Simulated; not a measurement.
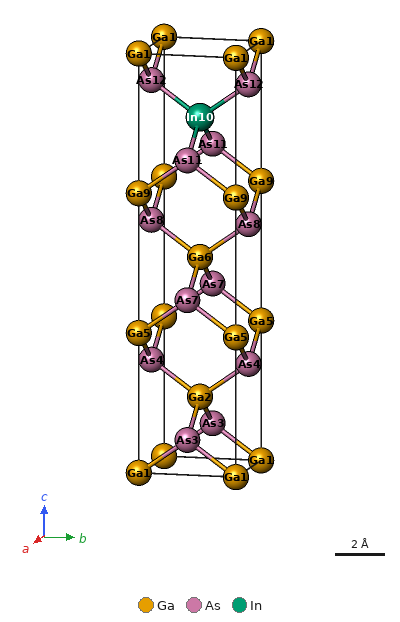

*The starting structure (ball-and-stick view of the cell of the calculation, seen slightly off an axis; atoms are numbered from 1 in the order of the input).*

Near neighbours in the crystal (not all of them lie inside the picture): Ga has 4 As at 2.52 Å; As has 4 Ga at 2.52 Å; In has 4 As at 2.52 Å; As has 2 Ga at 2.52 Å and 2 In at 2.52 Å.

Geometry relaxation of InGa5As6 (part 1 of 2)

InGa5As6 (12 atoms in the cell), computed with DFT PBE, scalar-relativistic, plane waves, PAW, no spin polarisation.

The structure derives from an entry of the Crystallography Open Database. It belongs to a series of runs on one base structure; here: superlattice of 5 and 1 planes along [0 0 1]. Figures and captions count atoms from 1; the log counts them from 0 in places.

## The program's output
```
Engine: dft, x86_64-unknown-linux-gnu
Pseudopotentials: kind: paw
Pseudopotential: Ga, paw, valence charge 13, recommended cutoff 420 eV (normal), Ga.paw
Pseudopotential: As, paw, valence charge 15, recommended cutoff 420 eV (normal), As.paw
Pseudopotential: In, paw, valence charge 13, recommended cutoff 420 eV (normal), In.paw
Functional definition: PBE
  parameter kappa = 0.804
  parameter beta = 0.06672455060314922
  exchange = pbe_x(kappa = kappa, mu = beta*pi^2/3)
  correlation = pbe_c(beta = beta)
Crystal: 12 atoms, lattice volume = 295.561 Å³
Basis set: ecut = 420 eV, 5771 PW (Γ), exchange–correlation on 60×60×240 points (8 copies of the dense FFT grid, shifted against one another)
Bands: 101, of which v1, the nominal top of the filled ones, is band 84 counted from 1 (83 counted from 0)
Symmetry: 8 space group operations
Space group: P-4m2 (ITA 115), of the structure as read, at distance tolerance 6.7e-5 Å
k-points: 42 of 200
Non-local potential: Ga, projectors of the file, l = 0: 2, l = 1: 2, l = 2: 3, l = 3: 1
Non-local potential: As, projectors of the file, l = 0: 2, l = 1: 2, l = 2: 3, l = 3: 1
Non-local potential: In, projectors of the file, l = 0: 2, l = 1: 2, l = 2: 2, l = 3: 2
PAW form: soft (Blöchl's): semilocal exchange-correlation on the pseudo side does not see the compensation charge
PAW one-centre angular grid: Ga, 590 points (default); XC on 64 Gauss nodes
PAW one-centre angular grid: As, 590 points (default); XC on 64 Gauss nodes
PAW one-centre angular grid: In, 590 points (default); XC on 64 Gauss nodes
Initial density: superposition of atomic densities (neutral atoms: chi_scale 0, normalization atom), corrected by the library's trained network
Initial wavefunctions: pseudopotential atomic-orbital guess
Functional: x = pbe(κ = 0.804, μ = 0.2195149727645171), c = pbe(β = 0.06672455060314922)
SCF iter   1: F=—  HF=-53653.360766 eV  |F-HF|=—  |Δ(HF+E_count)|=         —  Δρ=1.93e-3  dr2=2.06e-2  ethr=1.77e-3  ⟨swp⟩=5.6  Hψ=15118  notcnv=0  defer=15
preconditioner: auto → LDOS  [insulator: Δε(μ)=0.691 eV  Ē_g=14.221 eV  σ=0.100 eV  W_gap=0.80  n_scr=84 (ndim 8)  ℏωp=22.4 eV  f_vac=0.106  D(μ)=0.23/eV (n_scr^D=2)  ε∞_Penn≈3.5  β→1.0]
SCF iter   2: F=—  HF=-53653.360725 eV  |F-HF|=—  |Δ(HF+E_count)|=   4.10e-5  Δρ=2.09e-3  dr2=2.20e-2  ethr=1.22e-5  ⟨swp⟩=2.0  Hψ=7287  notcnv=0  defer=314
SCF iter   3: F=—  HF=-53653.352168 eV  |F-HF|=—  |Δ(HF+E_count)|=   8.56e-3  Δρ=5.18e-4  dr2=1.61e-3  ethr=1.22e-5  ⟨swp⟩=2.0  Hψ=6071  notcnv=0  defer=314
SCF iter   4: F=—  HF=-53653.351338 eV  |F-HF|=—  |Δ(HF+E_count)|=   8.30e-4  Δρ=1.47e-4  dr2=6.78e-4  ethr=9.57e-7  ⟨swp⟩=2.0  Hψ=7331  notcnv=0  defer=314
SCF iter   5: F=—  HF=-53653.351263 eV  |F-HF|=—  |Δ(HF+E_count)|=   7.49e-5  Δρ=8.75e-5  dr2=4.95e-5  ethr=4.04e-7  ⟨swp⟩=2.0  Hψ=4357  notcnv=0  defer=314
SCF iter   6: F=—  HF=-53653.351371 eV  |F-HF|=—  |Δ(HF+E_count)|=   1.08e-4  Δρ=2.43e-5  dr2=3.74e-6  ethr=2.94e-8  ⟨swp⟩=2.0  Hψ=6227  notcnv=0  defer=187
SCF iter   7: F=—  HF=-53653.351371 eV  |F-HF|=—  |Δ(HF+E_count)|=   3.75e-7  Δρ=9.91e-6  dr2=1.93e-6  ethr=2.23e-9  ⟨swp⟩=2.0  Hψ=6625  notcnv=0  defer=173
SCF iter   8: F=-53653.351371 eV  HF=-53653.351371 eV  |F-HF|=3.23e-9  |Δ(HF+E_count)|=   1.61e-7  Δρ=3.87e-6  dr2=5.30e-8  ethr=5.95e-11  ⟨swp⟩=11.2  Hψ=30143  notcnv=0
SCF 1 converged in 8 iterations: F = -53653.351371 eV  dr2 = 5.30e-8
  greatest PAW one-centre occupation: 0.999 electrons in one spin orbital (limit 2), on the As atom at site 10 (counted from 0), in its partial waves of l = 2
relax step   1: F+E_penalty+E_count = -53653.35137096 eV  Δ(F+E_penalty+E_count) = +0.000e0 eV  max|allowed force component| = 1.505e0 eV/Å  Δτ_max = 0.0000 Å  P = +0.534 GPa  Ω = 295.561 Å³  (8 SCF iters, dr2 threshold 1.00e-7 eV, accepted)
Crystal: 12 atoms, lattice volume = 297.821 Å³
Basis set: ecut = 420 eV, 5779 PW (Γ), exchange–correlation on 60×60×240 points (8 copies of the dense FFT grid, shifted against one another)
Initial density: handed on by an earlier stage of this run
Initial wavefunctions: those handed on with the density
iter 1 solved again at ethr=5.49e-5 eV; its pass at ethr=3.10e-3 eV (dr2=9.22e-2 eV) is discarded
SCF iter   1: F=—  HF=-53653.631142 eV  |F-HF|=—  |Δ(HF+E_count)|=         —  Δρ=8.50e-3  dr2=9.20e-2  ethr=5.49e-5  ⟨swp⟩=1.7  Hψ=17033  notcnv=0
preconditioner: auto → LDOS  [insulator: Δε(μ)=0.735 eV  Ē_g=14.176 eV  σ=0.100 eV  W_gap=0.78  n_scr=84 (ndim 8)  ℏωp=22.4 eV  f_vac=0.099  D(μ)=0.23/eV (n_scr^D=2)  ε∞_Penn≈3.5  β→1.0]
SCF iter   2: F=—  HF=-53653.631045 eV  |F-HF|=—  |Δ(HF+E_count)|=   9.65e-5  Δρ=1.97e-3  dr2=4.90e-2  ethr=5.48e-5  ⟨swp⟩=2.4  Hψ=8502  notcnv=0
SCF iter   3: F=—  HF=-53653.635939 eV  |F-HF|=—  |Δ(HF+E_count)|=   4.89e-3  Δρ=1.40e-3  dr2=1.19e-1  ethr=2.92e-5  ⟨swp⟩=2.7  Hψ=7200  notcnv=0  defer=13  recentre
SCF iter   4: F=—  HF=-53653.623171 eV  |F-HF|=—  |Δ(HF+E_count)|=   1.28e-2  Δρ=4.74e-4  dr2=8.77e-3  ethr=2.92e-5  ⟨swp⟩=1.9  Hψ=5070  notcnv=0  defer=39
SCF iter   5: F=—  HF=-53653.622256 eV  |F-HF|=—  |Δ(HF+E_count)|=   9.16e-4  Δρ=1.60e-4  dr2=3.23e-4  ethr=5.22e-6  ⟨swp⟩=1.9  Hψ=4299  notcnv=0  defer=35
SCF iter   6: F=—  HF=-53653.622278 eV  |F-HF|=—  |Δ(HF+E_count)|=   2.27e-5  Δρ=6.69e-5  dr2=2.93e-5  ethr=1.92e-7  ⟨swp⟩=2.0  Hψ=4791  notcnv=0  defer=38
SCF iter   7: F=-53653.622276 eV  HF=-53653.622276 eV  |F-HF|=4.36e-7  |Δ(HF+E_count)|=   2.61e-6  Δρ=2.60e-5  dr2=9.76e-7  ethr=7.14e-10  ⟨swp⟩=12.0  Hψ=32280  notcnv=0
SCF 2 converged in 7 iterations: F = -53653.622276 eV  dr2 = 9.76e-7
  greatest PAW one-centre occupation: 0.999 electrons in one spin orbital (limit 2), on the As atom at site 11 (counted from 0), in its partial waves of l = 2
relax step   2: F+E_penalty+E_count = -53653.62227604 eV  Δ(F+E_penalty+E_count) = -2.709e-1 eV  max|allowed force component| = 1.992e-1 eV/Å  Δτ_max = 0.1948 Å  P = -0.375 GPa  Ω = 297.821 Å³  energy of the carried Pulay correction = -4.579e-4 eV  (7 SCF iters, dr2 threshold 1.20e-6 eV, accepted)
Crystal: 12 atoms, lattice volume = 296.054 Å³
iter 1 solved again at ethr=8.66e-6 eV; its pass at ethr=3.10e-3 eV (dr2=1.46e-2 eV) is discarded
SCF iter   1: F=—  HF=-53653.641899 eV  |F-HF|=—  |Δ(HF+E_count)|=         —  Δρ=3.78e-3  dr2=1.47e-2  ethr=8.66e-6  ⟨swp⟩=2.8  Hψ=18597  notcnv=0
preconditioner: auto → LDOS  [insulator: Δε(μ)=0.720 eV  Ē_g=14.192 eV  σ=0.100 eV  W_gap=0.78  n_scr=84 (ndim 8)  ℏωp=22.4 eV  f_vac=0.094  D(μ)=0.24/eV (n_scr^D=2)  ε∞_Penn≈3.5  β→1.0]
SCF iter   2: F=—  HF=-53653.641215 eV  |F-HF|=—  |Δ(HF+E_count)|=   6.84e-4  Δρ=7.65e-4  dr2=2.41e-3  ethr=8.66e-6  ⟨swp⟩=2.0  Hψ=7955  notcnv=0
SCF iter   3: F=—  HF=-53653.641047 eV  |F-HF|=—  |Δ(HF+E_count)|=   1.68e-4  Δρ=3.23e-4  dr2=4.72e-3  ethr=1.43e-6  ⟨swp⟩=2.0  Hψ=7592  notcnv=0
SCF iter   4: F=—  HF=-53653.640474 eV  |F-HF|=—  |Δ(HF+E_count)|=   5.73e-4  Δρ=1.36e-4  dr2=2.65e-4  ethr=1.43e-6  ⟨swp⟩=2.0  Hψ=4685  notcnv=0
SCF iter   5: F=—  HF=-53653.640491 eV  |F-HF|=—  |Δ(HF+E_count)|=   1.73e-5  Δρ=4.78e-5  dr2=2.44e-5  ethr=1.58e-7  ⟨swp⟩=2.1  Hψ=5170  notcnv=0
SCF iter   6: F=—  HF=-53653.640486 eV  |F-HF|=—  |Δ(HF+E_count)|=   5.67e-6  Δρ=1.24e-5  dr2=1.92e-6  ethr=1.45e-8  ⟨swp⟩=2.0  Hψ=6459  notcnv=0
SCF iter   7: F=-53653.640485 eV  HF=-53653.640486 eV  |F-HF|=1.95e-7  |Δ(HF+E_count)|=   1.91e-7  Δρ=4.41e-6  dr2=2.05e-7  ethr=7.14e-10  ⟨swp⟩=10.0  Hψ=33506  notcnv=0
SCF 3 converged in 7 iterations: F = -53653.640485 eV  dr2 = 2.05e-7
  Residual-converged pass: ⟨swp⟩=1.0  Hψ=4411  notcnv=0  max |occ|·‖R‖ = 7.0e-9 eV (tolerance 1.0e-8 eV)  dr2=2.05e-7  dr2_onsite=3.42e-8  max |Δocc| = 5.2e-14
relax step   3: F+E_penalty+E_count = -53653.64048531 eV  Δ(F+E_penalty+E_count) = -1.821e-2 eV  max|allowed force component| = 2.654e-2 eV/Å  Δτ_max = 0.0552 Å  P = -0.050 GPa  Ω = 296.054 Å³  energy of the carried Pulay correction = -1.004e-4 eV  (7 SCF iters, dr2 threshold 1.20e-6 eV, accepted)
Crystal: 12 atoms, lattice volume = 295.900 Å³
iter 1 solved again at ethr=1.46e-7 eV; its pass at ethr=3.10e-3 eV (dr2=2.46e-4 eV) is discarded
SCF iter   1: F=—  HF=-53653.640793 eV  |F-HF|=—  |Δ(HF+E_count)|=         —  Δρ=5.04e-4  dr2=2.50e-4  ethr=1.46e-7  ⟨swp⟩=2.2  Hψ=15280  notcnv=0
preconditioner: auto → LDOS  [insulator: Δε(μ)=0.719 eV  Ē_g=14.190 eV  σ=0.100 eV  W_gap=0.78  n_scr=84 (ndim 8)  ℏωp=22.4 eV  f_vac=0.095  D(μ)=0.23/eV (n_scr^D=2)  ε∞_Penn≈3.5  β→1.0]
SCF iter   2: F=—  HF=-53653.640780 eV  |F-HF|=—  |Δ(HF+E_count)|=   1.22e-5  Δρ=9.72e-5  dr2=2.86e-5  ethr=1.46e-7  ⟨swp⟩=2.0  Hψ=6501  notcnv=0
SCF iter   3: F=—  HF=-53653.640842 eV  |F-HF|=—  |Δ(HF+E_count)|=   6.20e-5  Δρ=3.11e-5  dr2=1.15e-5  ethr=1.70e-8  ⟨swp⟩=2.0  Hψ=7435  notcnv=0
SCF iter   4: F=—  HF=-53653.640840 eV  |F-HF|=—  |Δ(HF+E_count)|=   2.16e-6  Δρ=1.51e-5  dr2=7.39e-6  ethr=6.84e-9  ⟨swp⟩=2.0  Hψ=6511  notcnv=0
SCF iter   5: F=—  HF=-53653.640839 eV  |F-HF|=—  |Δ(HF+E_count)|=   1.12e-6  Δρ=6.62e-6  dr2=5.26e-7  ethr=4.40e-9  ⟨swp⟩=1.8  Hψ=4405  notcnv=0
SCF iter   6: F=—  HF=-53653.640839 eV  |F-HF|=—  |Δ(HF+E_count)|=   1.35e-7  Δρ=1.89e-6  dr2=6.21e-8  ethr=3.13e-10  ⟨swp⟩=2.0  Hψ=6501  notcnv=0
SCF iter   7: F=-53653.640839 eV  HF=-53653.640839 eV  |F-HF|=9.04e-9  |Δ(HF+E_count)|=   3.56e-9  Δρ=8.19e-7  dr2=1.01e-8  ethr=2.62e-11  ⟨swp⟩=7.1  Hψ=21694  notcnv=0
SCF 4 converged in 7 iterations: F = -53653.640839 eV  dr2 = 1.01e-8
relax step   4: F+E_penalty+E_count = -53653.64083902 eV  Δ(F+E_penalty+E_count) = -3.537e-4 eV  max|allowed force component| = 1.658e-3 eV/Å  Δτ_max = 0.0071 Å  P = -0.019 GPa  Ω = 295.900 Å³  energy of the carried Pulay correction = -6.898e-5 eV  (7 SCF iters, dr2 threshold 4.40e-8 eV, accepted)
Initial wavefunctions: pseudopotential atomic-orbital guess (no wavefunctions were taken with the density)
iter 1 solved again at ethr=2.98e-7 eV; its pass at ethr=3.10e-3 eV (dr2=5.00e-4 eV) is discarded
SCF iter   1: F=—  HF=-53653.639751 eV  |F-HF|=—  |Δ(HF+E_count)|=         —  Δρ=1.14e-4  dr2=8.25e-7  ethr=2.98e-7  ⟨swp⟩=2.3  Hψ=23733  notcnv=0
preconditioner: auto → LDOS  [insulator: Δε(μ)=0.720 eV  Ē_g=14.190 eV  σ=0.100 eV  W_gap=0.78  n_scr=84 (ndim 8)  ℏωp=22.4 eV  f_vac=0.095  D(μ)=0.23/eV (n_scr^D=2)  ε∞_Penn≈3.5  β→1.0]
SCF iter   2: F=—  HF=-53653.640904 eV  |F-HF|=—  |Δ(HF+E_count)|=   1.15e-3  Δρ=3.70e-6  dr2=1.43e-7  ethr=4.91e-10  ⟨swp⟩=2.0  Hψ=6511  notcnv=0
SCF iter   3: F=—  HF=-53653.640904 eV  |F-HF|=—  |Δ(HF+E_count)|=   8.07e-8  Δρ=4.69e-6  dr2=6.84e-7  ethr=8.50e-11  ⟨swp⟩=2.0  Hψ=7239  notcnv=0  recentre
SCF iter   4: F=—  HF=-53653.640904 eV  |F-HF|=—  |Δ(HF+E_count)|=   1.28e-7  Δρ=8.54e-7  dr2=1.12e-8  ethr=8.50e-11  ⟨swp⟩=2.0  Hψ=6506  notcnv=0
SCF iter   5: F=—  HF=-53653.640904 eV  |F-HF|=—  |Δ(HF+E_count)|=   2.69e-8  Δρ=4.22e-7  dr2=2.39e-9  ethr=6.65e-12  ⟨swp⟩=2.0  Hψ=6456  notcnv=0
SCF iter   6: F=—  HF=-53653.640904 eV  |F-HF|=—  |Δ(HF+E_count)|=   1.64e-9  Δρ=1.90e-7  dr2=5.53e-10  ethr=1.42e-12  ⟨swp⟩=2.0  Hψ=4832  notcnv=0
SCF iter   7: F=-53653.640904 eV  HF=-53653.640904 eV  |F-HF|=7.28e-12  |Δ(HF+E_count)|=  8.73e-11  Δρ=6.19e-8  dr2=2.14e-11  ethr=1.00e-12  ⟨swp⟩=4.9  Hψ=18321  notcnv=0
SCF 5 converged in 7 iterations: F = -53653.640904 eV  dr2 = 2.14e-11
relax step   5: F+E_penalty+E_count = -53653.64090425 eV  Δ(F+E_penalty+E_count) = -6.523e-5 eV  max|allowed force component| = 1.660e-3 eV/Å  Δτ_max = 0.0000 Å  P = -0.019 GPa  Ω = 295.900 Å³  stress off target by 1.94e-2 GPa  SCF on the basis re-selected at this cell (its energy is not comparable with the rows above)  (7 SCF iters)
```

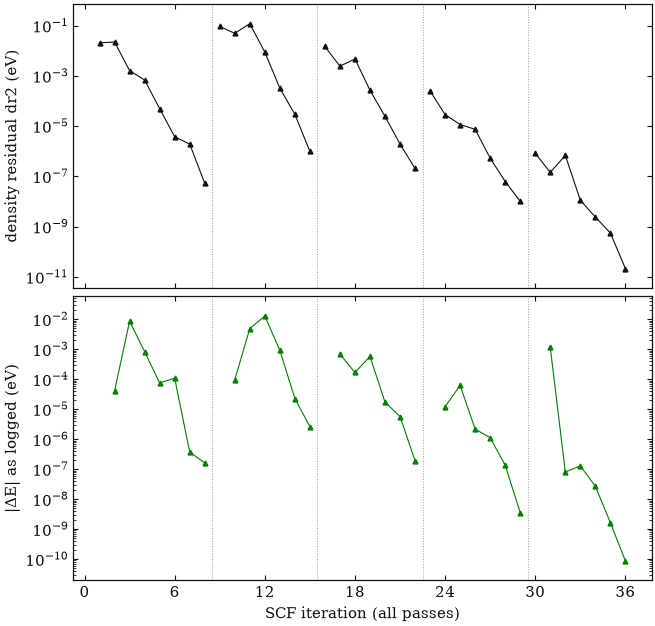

*Convergence of the self-consistent field: density residual dr2 and size of the energy change against the SCF iteration. The dotted lines part the SCF passes of the relaxation: geometry steps, rejected trials and re-solves on a re-selected basis.*

The 5 passes take 7 to 8 iterations each, 36 in all.

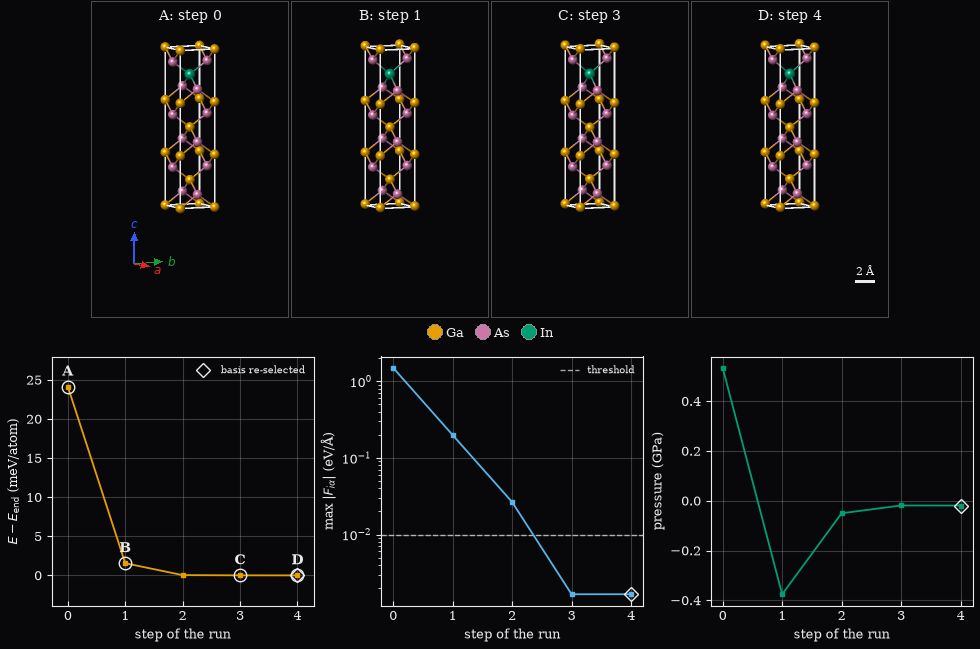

*Frames of the relaxation (ball-and-stick view of the cell of the calculation, seen at an oblique angle) above the curves, on which the letters mark them (the first geometry is step 0 here and step 1 in the log).*

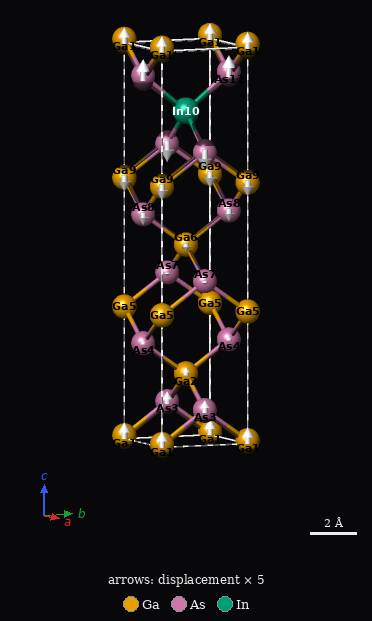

*Start (faint) and end (solid) with the displacements (without the part carried along by the change of the cell) as white arrows, magnified 5 times (ball-and-stick view of the cell of the calculation, seen at an oblique angle).*

The largest moves relative to the cell, 0.19 Å, are those of As11 and As12. By element the largest moves are As 0.19 Å, Ga 0.14 Å. In stays in place. The volume changes by +0.1 %, with a = b 4.115 → 4.110 Å (−0.1 %), c 17.457 → 17.515 Å (+0.3 %). Among the contacts that change: In10–As11 2.520 → 2.637 Å, Ga1–As12 2.520 → 2.493 Å, As4–Ga5 2.520 → 2.500 Å. Among the angles that change: In10–As12–In10 109.5° → 102.4°, As11–In10–As11 109.5° → 102.4°, As11–In10–As12 109.5° → 113.1°. The space group stays P-4m2 (No. 115). The energy falls by 24.1 meV per atom in 3 geometry steps. The largest force component goes from 1.5 to 0.0017 eV/Å. The pressure goes from 0.53 to −0.02 GPa. A last SCF at the same geometry on a re-selected plane-wave basis shifts the energy by next to nothing (0.0 meV per atom). (Atoms are counted from 1 in the order of the input.)

```
basis re-selected at this cell: Δ(F+E_penalty+E_count) = -6.523e-5 eV, ΔP = -0.000 GPa vs the last step (what re-selecting the basis moved, of the pressure what is left beyond the Pulay correction that the steps carried, after the strain that the cell walked since its last selection, with what the two solves' SCF thresholds leave and, on support functions, any second-order correction that the steps lacked; it is no measure of the basis error at this ecutwfc). This SCF's stress stands 1.94e-2 GPa from its target on what of the cell is left free (relax.cell.stress_tol is 5.00e-2 GPa) and its largest allowed force component is 1.66e-3 eV/Å (relax.f_tol is 1.00e-2 eV/Å): within both
SCF converged after 7 iterations
Free energy (F): -53653.640904 eV
Harris-Foulkes:  -53653.640904 eV  (|F-HF|=7.28e-12)
Internal energy: -53653.639736 eV  (E = F + TS)
E sigma→0 (E₀):  -53653.640320 eV
Entropy (-TS):   -0.001168 eV (-0.097 meV/atom)
Fermi energy:    7.539307 eV
--- Per-component energies (eV) ---
  E_band       = -1970.280297
  E_kinetic    = 1436.031033
  E_local      = -23522.729039  (includes V_loc(G=0)·N_el)
  E_nonlocal   = -1532.228426
  E_hartree    = 11740.494170
  E_xc         = -1032.865196
  E_vxc        = -860.608791  (∫ρ·V_xc dr)
  E_paw        = -25112.818864  (= ΣΔE_a)
  E_vpaw       = -971.732858  (= ΣTr[D̂ρ^β])
  E_aug_tail   = -0.000527  (compensation charges beyond the density's cutoff)
  E_ewald      = -15629.522887
  E_smearing   = -0.001168  (= −TS)
  E_closure    = 0.000000  (closes the sum)
  Σ components = -53653.640904   (vs F -53653.640904, Δ=0.00e0)
--- Forces (eV/Å), atoms counted from 1 ---
  atom   1  Ga     0.00000000    -0.00000000    -0.00165955
  atom   2  Ga     0.00000000    -0.00000000    -0.00055171
  atom   3  As    -0.00000000     0.00000000    -0.00016083
  atom   4  As    -0.00000000     0.00000000     0.00078076
  atom   5  Ga     0.00000000    -0.00000000    -0.00000000
  atom   6  Ga     0.00000000    -0.00000000     0.00055171
  atom   7  As    -0.00000000     0.00000000    -0.00078076
  atom   8  As    -0.00000000     0.00000000     0.00016083
  atom   9  Ga     0.00000000    -0.00000000     0.00165955
  atom  10  In     0.00000000    -0.00000000    -0.00000000
  atom  11  As    -0.00000000     0.00000000     0.00141917
  atom  12  As    -0.00000000     0.00000000    -0.00141917
  max |Σ_I F_I| component: 3.12e-16 eV/Å
--- Stress (GPa, compression-positive) ---
       -0.019384      -0.000000       0.000000
       -0.000000      -0.019384      -0.000000
        0.000000      -0.000000      -0.018715
  P = ⅓ Tr σ = -0.0192 GPa (-0.192 kbar)
--- Band table (eV; the first three rows and the last of 42) ---
```

The PBE cell relaxation behind this (12 atoms in its input) took 4.9 min on 2 threads of Intel Xeon Platinum 8488C (Sapphire Rapids), with a peak memory of 1.3 GiB. Launch command: `dft run input.yaml --threads 2 --pin off --max-ram 5120MiB --backend cpu --events-out ev --progress --plain --runs-dir out`. The host was shared, so the time is rough. The program was a development build.
